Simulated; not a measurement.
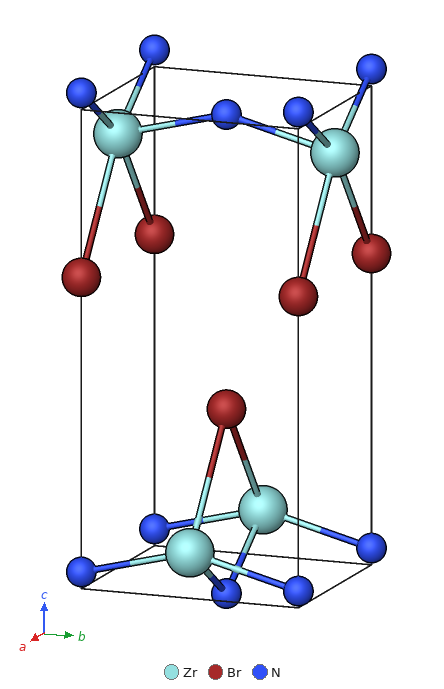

Structure drawing (ball-and-stick), viewed slightly off an axis. The outline marks the conventional unit cell.

Unit-cell dimensions: a = 3.581 Å, b = 4.116 Å, c = 8.701 Å, α = 90.00°, β = 90.00°, γ = 90.00°.

Bonding distances used: Br–Zr up to 3.59 Å, N–Zr up to 2.67 Å, Zr–Zr up to 3.22 Å (cut-off distances).

### Formula?

ZrBrN. The cell holds 2 Zr, 2 Br, 2 N, counting shared atoms by their share.

### State the space group and its number.

Pmmn (No. 59), with Zr on 2b, Br on 2a and N on 2a.

Origin of the cell: a structure as deposited in the Crystallography Open Database. Earlier steps of the study may have refined or changed the cell and positions. A calculation with the program used it as input.

At this level of theory the cell isn't at rest (force components up to 2.0 eV/Å), so its distances can differ from those at equilibrium, the more so the softer the solid.

Cost: the run behind this (6 atoms in its input) took 1.8 min (wall time) on 2 threads (processor not recorded). The program was a development build.
